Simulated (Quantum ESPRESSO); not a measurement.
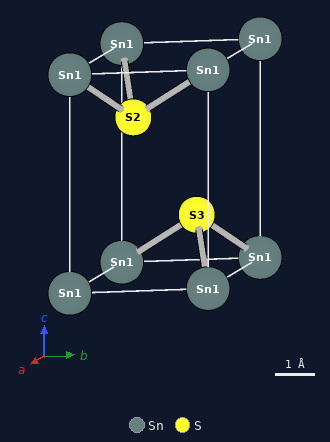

**Figure 1.** The input geometry (ball-and-stick view of the cell of the calculation, seen slightly off an axis; atoms are numbered from 1 in the order of the input). An atom can appear more than once, as a periodic image. Near neighbours in the periodic cell (some may lie outside the picture): Sn has 6 S at 2.56 Å; S has 3 Sn at 2.56 Å.

## Run report: SnS$_{2}$, fields calculation (part 1 of 3)

SnS$_{2}$ (P-3m1, 3 atoms in the cell), computed with Kohn-Sham DFT of a periodic cell, vdW-DF3-opt1, PseudoDojo 0.4 SR PBE stringent, spin-polarised (Quantum ESPRESSO 7.5).

The structure derives from an entry of the Crystallography Open Database.

### The program's output
```
This program is part of the open-source Quantum ESPRESSO suite
     for quantum simulation of materials; please cite
         "P. Giannozzi et al., J. Phys.:Condens. Matter 21 395502 (2009);
         "P. Giannozzi et al., J. Phys.:Condens. Matter 29 465901 (2017);
         "P. Giannozzi et al., J. Chem. Phys. 152 154105 (2020);
          URL
     in publications or presentations arising from this work. More details at

     IMPORTANT: XC functional enforced from input :
     Exchange-correlation= VDW-DF3-OPT1
                           (   1   4  45   0   3   0   0)
     Any further DFT definition will be discarded
     Please, verify this is what you really want

     Message from routine setup:
     using ibrav=0 with symmetry is DISCOURAGED, use correct ibrav instead

     G-vector sticks info
     --------------------
     sticks:   dense  smooth     PW     G-vecs:    dense   smooth      PW
     Sum        1333    1333    379                63263    63263    9439

     Using Slab Decomposition

     bravais-lattice index     =            0
     lattice parameter (alat)  =       6.8767  a.u.
     unit-cell volume          =     454.1313 (a.u.)^3
     number of atoms/cell      =            3
     number of atomic types    =            2
     number of electrons       =        34.00
     number of Kohn-Sham states=           28
     kinetic-energy cutoff     =     102.0000  Ry
     charge density cutoff     =     408.0000  Ry
     scf convergence threshold =      6.0E-10
     mixing beta               =       0.3000
     number of iterations used =            8  plain     mixing
     Exchange-correlation= VDW-DF3-OPT1
                           (   1   4  45   0   3   0   0)

     celldm(1)=   6.876713  celldm(2)=   0.000000  celldm(3)=   0.000000
     celldm(4)=   0.000000  celldm(5)=   0.000000  celldm(6)=   0.000000

     crystal axes: (cart. coord. in units of alat)
               a(1) = (   1.000000   0.000000   0.000000 )
               a(2) = (  -0.500000   0.866025   0.000000 )
               a(3) = (   0.000000   0.000000   1.612531 )

     reciprocal axes: (cart. coord. in units 2 pi/alat)
               b(1) = (  1.000000  0.577350 -0.000000 )
               b(2) = (  0.000000  1.154701  0.000000 )
               b(3) = (  0.000000 -0.000000  0.620143 )

     PseudoPot. # 1 for Sn read from file:
     Sn.upf
     Pseudo is Norm-conserving + core correction, Zval = 22.0
     Generated using ONCVPSP code by D. R. Hamann
     Using radial grid of 1628 points,  6 beta functions with:
                l(1) =   0
                l(2) =   0
                l(3) =   1
                l(4) =   1
                l(5) =   2
                l(6) =   2

     PseudoPot. # 2 for S  read from file:
     S.upf
     Pseudo is Norm-conserving + core correction, Zval =  6.0
     Generated using ONCVPSP code by D. R. Hamann
     Using radial grid of 1148 points,  6 beta functions with:
                l(1) =   0
                l(2) =   0
                l(3) =   1
                l(4) =   1
                l(5) =   2
                l(6) =   2

     atomic species   valence    mass     pseudopotential
     Sn               22.00   118.71000     Sn( 1.00)
     S                 6.00    32.06000     S ( 1.00)

     Starting magnetic structure
     atomic species   magnetization
     Sn              0.023
     S               0.000

     12 Sym. Ops., with inversion, found

   Cartesian axes

     site n.     atom                  positions (alat units)
         1        Sn     tau(   1) = (   0.0000000   0.0000000   0.0000000  )
         2        S      tau(   2) = (   0.5000000   0.2886751   1.2093982  )
         3        S      tau(   3) = (  -0.0000000   0.5773503   0.4031327  )

     number of k points=    40  Methfessel-Paxton smearing, width (Ry)=  0.0147
                       cart. coord. in units 2pi/alat
        k(    1) = (   0.0000000   0.0000000   0.0000000), wk =   0.0031250
        k(    2) = (   0.0000000   0.0000000   0.1240286), wk =   0.0062500
        k(    3) = (   0.0000000   0.0000000   0.2480573), wk =   0.0062500
        k(    4) = (   0.0000000   0.1443376   0.0000000), wk =   0.0187500
        k(    5) = (   0.0000000   0.1443376   0.1240286), wk =   0.0187500
        k(    6) = (   0.0000000   0.1443376   0.2480573), wk =   0.0187500
        k(    7) = (   0.0000000   0.2886751   0.0000000), wk =   0.0187500
        k(    8) = (   0.0000000   0.2886751   0.1240286), wk =   0.0187500
        k(    9) = (   0.0000000   0.2886751   0.2480573), wk =   0.0187500
        k(   10) = (   0.0000000   0.4330127   0.0000000), wk =   0.0187500
        k(   11) = (   0.0000000   0.4330127   0.1240286), wk =   0.0187500
        k(   12) = (   0.0000000   0.4330127   0.2480573), wk =   0.0187500
        k(   13) = (   0.0000000  -0.5773503   0.0000000), wk =   0.0093750
        k(   14) = (   0.0000000  -0.5773503   0.1240286), wk =   0.0187500
        k(   15) = (   0.0000000  -0.5773503   0.2480573), wk =   0.0187500
        k(   16) = (   0.1250000   0.2165064   0.0000000), wk =   0.0187500
        k(   17) = (   0.1250000   0.2165064   0.1240286), wk =   0.0375000
        k(   18) = (   0.1250000   0.2165064   0.2480573), wk =   0.0375000
        k(   19) = (   0.1250000   0.3608439   0.0000000), wk =   0.0375000
        k(   20) = (   0.1250000   0.3608439   0.1240286), wk =   0.0375000
        k(   21) = (   0.1250000   0.3608439   0.2480573), wk =   0.0375000
        k(   22) = (   0.1250000   0.5051815   0.0000000), wk =   0.0375000
        k(   23) = (   0.1250000   0.5051815   0.1240286), wk =   0.0375000
        k(   24) = (   0.1250000   0.5051815   0.2480573), wk =   0.0375000
        k(   25) = (   0.2500000   0.4330127   0.0000000), wk =   0.0187500
        k(   26) = (   0.2500000   0.4330127   0.1240286), wk =   0.0375000
        k(   27) = (   0.2500000   0.4330127   0.2480573), wk =   0.0375000
        k(   28) = (   0.2500000   0.5773503   0.0000000), wk =   0.0187500
        k(   29) = (   0.2500000   0.5773503   0.1240286), wk =   0.0375000
        k(   30) = (   0.2500000   0.5773503   0.2480573), wk =   0.0375000
        k(   31) = (   0.0000000   0.1443376  -0.1240286), wk =   0.0187500
        k(   32) = (   0.0000000   0.1443376  -0.2480573), wk =   0.0187500
        k(   33) = (   0.0000000   0.2886751  -0.1240286), wk =   0.0187500
        k(   34) = (   0.0000000   0.2886751  -0.2480573), wk =   0.0187500
        k(   35) = (   0.0000000   0.4330127  -0.1240286), wk =   0.0187500
        k(   36) = (   0.0000000   0.4330127  -0.2480573), wk =   0.0187500
        k(   37) = (  -0.1250000   0.3608439  -0.1240286), wk =   0.0375000
        k(   38) = (  -0.1250000   0.3608439  -0.2480573), wk =   0.0375000
        k(   39) = (  -0.1250000   0.5051815  -0.1240286), wk =   0.0375000
        k(   40) = (  -0.1250000   0.5051815  -0.2480573), wk =   0.0375000

     Dense  grid:    63263 G-vectors     FFT dimensions: (  45,  45,  72)

     Generating pointlists ...
     new r_m :   0.2905 (alat units)  1.9975 (a.u.) for type    1
     new r_m :   0.2905 (alat units)  1.9975 (a.u.) for type    2

     Initial potential from superposition of free atoms

     starting charge      33.9984, renormalised to      34.0000

     %%%%%%%%%%%%%%%%%%%%%%%%%%%%%%%%%%%%%%%%%%%%%%%%%%%%%%%%%%%%%%%%%%%%%%%%
     %                                                                      %
     % You are using vdW-DF, which was implemented by the Thonhauser group. %
     % Please cite the following two papers that made this development      %
     % possible and the two reviews that describe the various versions:     %
     %                                                                      %
     %   T. Thonhauser et al., PRL 115, 136402 (2015).                      %
     %   T. Thonhauser et al., PRB 76, 125112 (2007).                       %
     %   K. Berland et al., Rep. Prog. Phys. 78, 066501 (2015).             %
     %   D.C. Langreth et al., J. Phys.: Condens. Matter 21, 084203 (2009). %
     %                                                                      %
     % If you are calculating stress with vdW-DF, please also cite:         %
     %                                                                      %
     %   R. Sabatini et al., J. Phys.: Condens. Matter 24, 424209 (2012).   %
     %   C.M. Frostenson et al., Electr. Struct. 4, 014001 (2022).          %
     %                                                                      %
     %%%%%%%%%%%%%%%%%%%%%%%%%%%%%%%%%%%%%%%%%%%%%%%%%%%%%%%%%%%%%%%%%%%%%%%%

     %%%%%%%%%%%%%%%%%%%%%%%%%%%%%%%%%%%%%%%%%%%%%%%%%%%%%%%%%%%%%%%%%%%%%%%%
     %                                                                      %
     %  vdW-DF NEWS:                                                        %
     %                                                                      %
     %  * vdW-DF3 is now available. DOI: 10.1021/acs.jctc.0c00471           %
     %    use with input_dft = 'vdW-DF3-opt1' or 'vdW-DF3-opt2'             %
     %                                                                      %
     %  * Unscreened and range-separated hybrid vdW-DF-cx functionals       %
     %    DOI: 10.1063/1.4986522 and 10.1088/1361-648X/ac2ad2               %
     %    use with input_dft = 'vdW-DF-cx0'    and 'vdW-DF-ahcx'            %
     %  * Unscreened and range-separated hybrid vdW-DF2-b86r functionals    %
     %    DOI: 10.1063/1.4986522 and DOI: 10.1103/PhysRevX.12.041003        %
     %    use with input_dft = 'vdW-DF2-br0' and 'vdW-DF2-ahbr'             %
     %                                                                      %
     %%%%%%%%%%%%%%%%%%%%%%%%%%%%%%%%%%%%%%%%%%%%%%%%%%%%%%%%%%%%%%%%%%%%%%%%

     Starting wfcs are   21 randomized atomic wfcs +    7 random wfcs

     Self-consistent Calculation

     iteration #  1     ecut=   102.00 Ry     beta= 0.30
     Davidson diagonalization with overlap
     ethr =  1.00E-02,  avg # of iterations =  7.3

     Threshold (ethr) on eigenvalues was too large:
     Diagonalizing with lowered threshold

     Davidson diagonalization with overlap
     ethr =  3.69E-04,  avg # of iterations =  2.8

     total energy              =    -487.10583135 Ry
     estimated scf accuracy    <       0.12509023 Ry

     total magnetization       =    -0.00 Bohr mag/cell
     absolute magnetization    =     0.03 Bohr mag/cell

     iteration #  2     ecut=   102.00 Ry     beta= 0.30
     Davidson diagonalization with overlap
     ethr =  3.68E-04,  avg # of iterations =  1.1

     total energy              =    -487.11458982 Ry
     estimated scf accuracy    <       0.02092686 Ry

     total magnetization       =    -0.00 Bohr mag/cell
     absolute magnetization    =     0.03 Bohr mag/cell

     iteration #  3     ecut=   102.00 Ry     beta= 0.30
     Davidson diagonalization with overlap
     ethr =  6.15E-05,  avg # of iterations =  4.3

     total energy              =    -487.11633853 Ry
     estimated scf accuracy    <       0.00455663 Ry

     total magnetization       =    -0.00 Bohr mag/cell
     absolute magnetization    =     0.02 Bohr mag/cell

     iteration #  4     ecut=   102.00 Ry     beta= 0.30
     Davidson diagonalization with overlap
     ethr =  1.34E-05,  avg # of iterations =  3.3

     total energy              =    -487.11662200 Ry
     estimated scf accuracy    <       0.00105234 Ry

     total magnetization       =    -0.00 Bohr mag/cell
     absolute magnetization    =     0.01 Bohr mag/cell

     iteration #  5     ecut=   102.00 Ry     beta= 0.30
     Davidson diagonalization with overlap
     ethr =  3.10E-06,  avg # of iterations =  3.4

     total energy              =    -487.11665781 Ry
     estimated scf accuracy    <       0.00001630 Ry

     total magnetization       =     0.00 Bohr mag/cell
     absolute magnetization    =     0.00 Bohr mag/cell

     iteration #  6     ecut=   102.00 Ry     beta= 0.30
     Davidson diagonalization with overlap
     ethr =  4.79E-08,  avg # of iterations =  2.3

     total energy              =    -487.11666041 Ry
     estimated scf accuracy    <       0.00000202 Ry

     total magnetization       =     0.00 Bohr mag/cell
     absolute magnetization    =     0.00 Bohr mag/cell

     iteration #  7     ecut=   102.00 Ry     beta= 0.30
     Davidson diagonalization with overlap
     ethr =  5.93E-09,  avg # of iterations =  2.0

     total energy              =    -487.11666081 Ry
     estimated scf accuracy    <       0.00000041 Ry

     total magnetization       =     0.00 Bohr mag/cell
     absolute magnetization    =     0.00 Bohr mag/cell

     iteration #  8     ecut=   102.00 Ry     beta= 0.30
     Davidson diagonalization with overlap
     ethr =  1.22E-09,  avg # of iterations =  2.0

     total energy              =    -487.11666090 Ry
     estimated scf accuracy    <       0.00000002 Ry

     total magnetization       =     0.00 Bohr mag/cell
     absolute magnetization    =     0.00 Bohr mag/cell

     iteration #  9     ecut=   102.00 Ry     beta= 0.30
     Davidson diagonalization with overlap
     ethr =  5.15E-11,  avg # of iterations =  2.6

     total energy              =    -487.11666091 Ry
     estimated scf accuracy    <          6.3E-09 Ry

     total magnetization       =     0.00 Bohr mag/cell
     absolute magnetization    =     0.00 Bohr mag/cell

     iteration # 10     ecut=   102.00 Ry     beta= 0.30
     Davidson diagonalization with overlap
     ethr =  1.87E-11,  avg # of iterations =  2.0

     Magnetic moment per site  (integrated on atomic sphere of radius R)
     atom   1 (R=0.290)  charge= 19.0470  magn=  0.0000
     atom   2 (R=0.290)  charge=  4.4813  magn= -0.0000
     atom   3 (R=0.290)  charge=  4.4813  magn= -0.0000

     End of self-consistent calculation

 ------ SPIN UP ------------

          k = 0.0000 0.0000 0.0000 (  7847 PWs)   bands (ev):

  -121.3219 -77.1672 -77.1672 -77.1596 -13.5603 -13.5603 -13.5126 -13.4855
   -13.4855  -6.4367  -4.3190   1.7351   6.8147   6.8147   7.1036   7.1036
     7.4834   9.2928  11.0539  12.8230  12.8230  16.3524  16.9494  16.9494
    17.9832  18.5725  18.5725  19.0370

          k = 0.0000 0.0000 0.1240 (  7854 PWs)   bands (ev):

  -121.3219 -77.1672 -77.1672 -77.1596 -13.5603 -13.5603 -13.5126 -13.4855
   -13.4855  -6.3822  -4.4491   2.0554   6.7234   6.7765   6.7765   7.1602
     7.1602   9.8402  11.0842  12.7261  12.7261  16.3733  16.7059  16.7059
    17.4663  18.9699  18.9699  19.5339

          k = 0.0000 0.0000 0.2481 (  7878 PWs)   bands (ev):

  -121.3219 -77.1672 -77.1672 -77.1596 -13.5603 -13.5603 -13.5124 -13.4856
   -13.4856  -6.2802  -4.6650   2.7100   5.6704   6.7318   6.7318   7.2352
     7.2352  10.4144  11.1266  12.5784  12.5784  16.2145  16.4093  16.4093
    17.2061  19.6003  19.9192  19.9192

          k = 0.0000 0.1443 0.0000 (  7863 PWs)   bands (ev):

  -121.3219 -77.1673 -77.1672 -77.1596 -13.5702 -13.5506 -13.5054 -13.4920
   -13.4851  -6.2587  -4.1959   1.7818   5.4869   6.2793   6.4553   7.3174
     7.4716  10.1132  11.7489  12.5991  13.1334  15.7761  16.5777  17.1207
    17.3583  17.9314  18.2797  20.0889

          k = 0.0000 0.1443 0.1240 (  7865 PWs)   bands (ev):

  -121.3219 -77.1673 -77.1672 -77.1596 -13.5702 -13.5507 -13.5054 -13.4920
   -13.4851  -6.2045  -4.3204   2.0399   5.5685   6.3583   6.4093   6.9788
     7.2063  10.1799  11.8442  12.7713  13.2182  15.6983  16.2265  16.7701
    17.6798  18.4251  18.6210  19.6465

          k = 0.0000 0.1443 0.2481 (  7891 PWs)   bands (ev):

  -121.3219 -77.1673 -77.1672 -77.1596 -13.5702 -13.5507 -13.5052 -13.4921
   -13.4851  -6.1035  -4.5285   2.5552   5.6882   5.8378   6.3888   6.6780
     7.1813  10.3304  11.9161  13.0528  13.0842  15.2968  16.2041  16.6633
    17.5857  19.0854  19.4561  19.9751

          k = 0.0000 0.2887 0.0000 (  7895 PWs)   bands (ev):

  -121.3219 -77.1675 -77.1673 -77.1596 -13.5980 -13.5324 -13.5092 -13.4824
   -13.4786  -5.7458  -3.9038   1.6669   3.9499   5.2501   5.5751   7.2863
     7.3247   9.9989  12.0840  13.5606  13.7228  14.6058  16.1360  17.6396
    17.6882  18.3056  19.1678  21.1344

          k = 0.0000 0.2887 0.1240 (  7896 PWs)   bands (ev):

  -121.3219 -77.1675 -77.1673 -77.1596 -13.5981 -13.5324 -13.5093 -13.4823
   -13.4786  -5.6932  -4.0070   1.6766   4.3197   5.2671   5.6491   6.8563
     7.1831   9.6357  12.3441  13.8225  14.2512  14.8603  16.0909  16.9027
    17.3531  18.5049  19.2362  20.9947

          k = 0.0000 0.2887 0.2481 (  7897 PWs)   bands (ev):

  -121.3219 -77.1675 -77.1673 -77.1596 -13.5982 -13.5324 -13.5093 -13.4822
   -13.4786  -5.5968  -4.1855   1.8580   4.3618   5.6690   5.7272   6.2028
     7.0543   9.5917  12.5722  13.9027  13.9950  14.8568  16.3295  17.0697
    17.4719  18.4521  19.6355  20.6569

          k = 0.0000 0.4330 0.0000 (  7905 PWs)   bands (ev):

  -121.3218 -77.1678 -77.1674 -77.1596 -13.6284 -13.5244 -13.5217 -13.4617
   -13.4615  -5.0009  -3.7023   0.9366   3.3068   4.6104   5.0625   6.7914
     7.2260   9.3280  12.0143  13.5688  13.5765  14.8185  17.1476  17.9644
    19.1922  20.0897  20.8439  21.1547

          k = 0.0000 0.4330 0.1240 (  7903 PWs)   bands (ev):

  -121.3218 -77.1678 -77.1674 -77.1596 -13.6286 -13.5244 -13.5217 -13.4617
   -13.4614  -4.9555  -3.7588   0.8154   3.4106   4.9289   5.1253   6.6273
     7.0847   9.0069  12.1192  13.8879  14.0206  14.8043  16.7545  17.7574
    18.8809  19.4116  20.5690  21.7431

          k = 0.0000 0.4330 0.2481 (  7899 PWs)   bands (ev):
```

Timing: the Quantum ESPRESSO run behind this (3 atoms in its input) took 9.6 min of wall time on one thread of Intel Xeon at 2.6 GHz (Ice Lake). The host was shared with other jobs.
